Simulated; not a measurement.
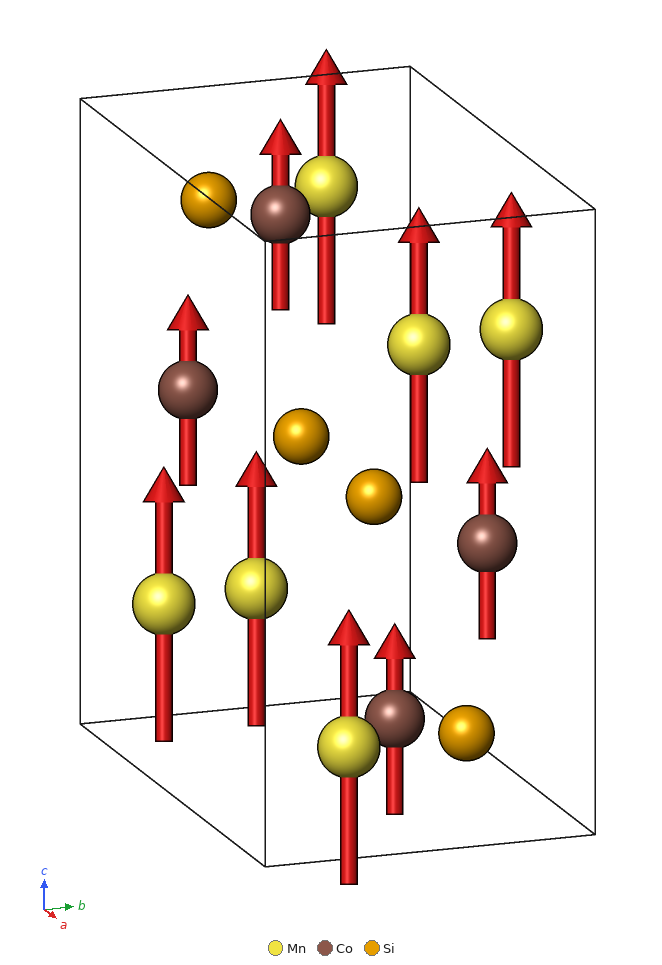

Drawn in the spheres-only manner and seen slightly off an axis. Thin lines show the simulation cell, with boundary atoms drawn in all their periodic places. Arrows are the site magnetic moments above 0.25 μB (those induced on non-metal atoms are left out); longer means larger, and red and blue are up and down (without spin-orbit coupling the axis itself is arbitrary).

This is the lowest state found for MnCoSi. Setup: DFT, PAW plane waves, LDA; an energy cutoff of 420 eV, k-grid 3×5×3, Fermi-Dirac smearing of 0.012 eV, collinear spins.

**How are the moments ordered?**

Ferromagnetic (within this cell). Site moments: 4 Mn +2.7 μB and 4 Co +0.7 μB. The net spin moment of the whole cell is 13.1 μB.

Shown is a structure as deposited in the Crystallography Open Database, scaled to 101.7 % of the listed volume, as it stood before any relaxation. A calculation with the program used it as input.

At this level of theory the cell isn't at rest (stretched, at -19 GPa and force components up to 0.8 eV/Å), so its distances can differ from those at equilibrium, the more so the softer the solid, and its magnetic state may change on relaxation.

Cost: the run behind this (12 atoms in its input) took 3.2 min on 2 threads (processor not recorded). The program was a development build.
